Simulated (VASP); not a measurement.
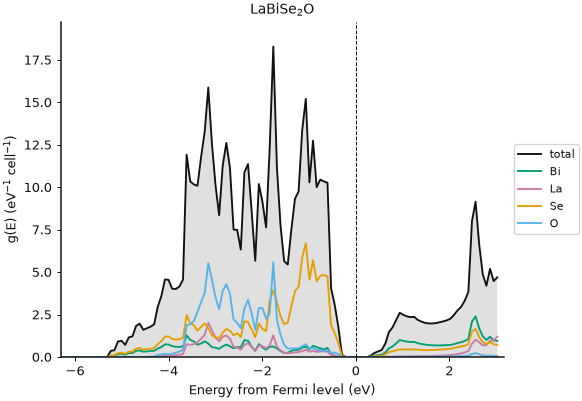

Density of states of LaBiSe2O, space group P4/nmm (No. 129), 10 atoms in the cell (a = 4.154 Å, c = 14.844 Å (tetragonal axes)). VASP; PBE with dDsC dispersion, VASP PAW PBE potentials, release 64 (Bi_d, La, Se, O), no spin polarisation, no spin-orbit coupling, 7×7×2 k mesh in the self-consistent step, 520 eV cutoff, Gaussian smearing of 0.05 eV. Energies are counted from the Fermi level. The partial curves are projected inside the PAW spheres; the rest of the total lies in parts that aren't drawn and between the spheres.

There is a gap; over the k points computed it is 0.62 eV. By projected weight, the top eV of the valence band is Se (79 %); the bottom eV of the conduction band is Bi (64 %) and Se (32 %).

The density of states was taken on a 11×11×3 mesh with the tetrahedron method. Spin-orbit coupling is left out, which matters for Bi and Se and can close so small a gap. Semilocal functionals put the empty 4f levels of La too low. The cell comes from a database of computed structures, and whether it is the stable form of this composition wasn't checked.

Time and hardware: the VASP run behind this (10 atoms in its input) took 32 min on one MPI rank of AMD EPYC 7R43 (Zen 3). The command was `mpirun -np 1 vasp_std > vasp.out`. The host was shared, so the time is rough.
